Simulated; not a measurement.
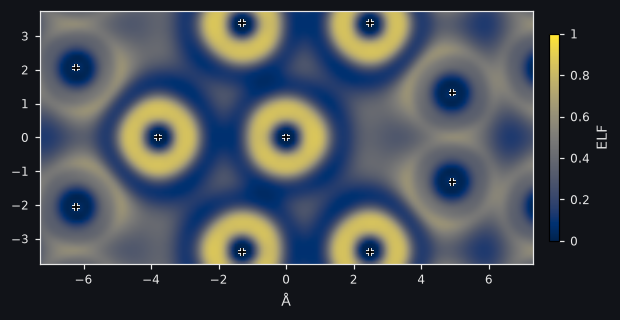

The electron localisation function on a plane through atoms (crosses mark nuclei in the plane).

Theory: DFT PBE, spin-orbit coupling, plane waves, PAW.

Candidates:
A. LaGe, a = 4.59 Å, b = 13.90 Å, c = 6.78 Å, α = 90.00°, β = 90.00°, γ = 90.00°. Space group Cmcm; started from the LaGe prototype.
B. LaNbO₄, a = 5.43 Å, b = 5.43 Å, c = 11.74 Å, α = 90.00°, β = 90.00°, γ = 90.00°. Space group I4₁/a; started from the scheelite prototype.

Question: Which system is this?

Answer: Candidate A: LaGe on the (100) plane of the conventional cell, which holds La and Ge. Ge–Ge (2.65 Å): the ELF reaches about 0.60 near the midpoint. La–Ge (3.19 Å): the ELF peaks at about 0.55 in the valence shell of Ge, 1.2 Å from its nucleus, and drops to about 0.15 between the two atoms (no localised pair shows between them).

Cost: of two timed runs behind this (PBE single point with spin-orbit coupling), the shorter took 99 s of wall time and the longer 2.8 min, on 4 threads of Arm Neoverse V1 or Intel Xeon Platinum 8488C (Sapphire Rapids). Shared hosts; development build.
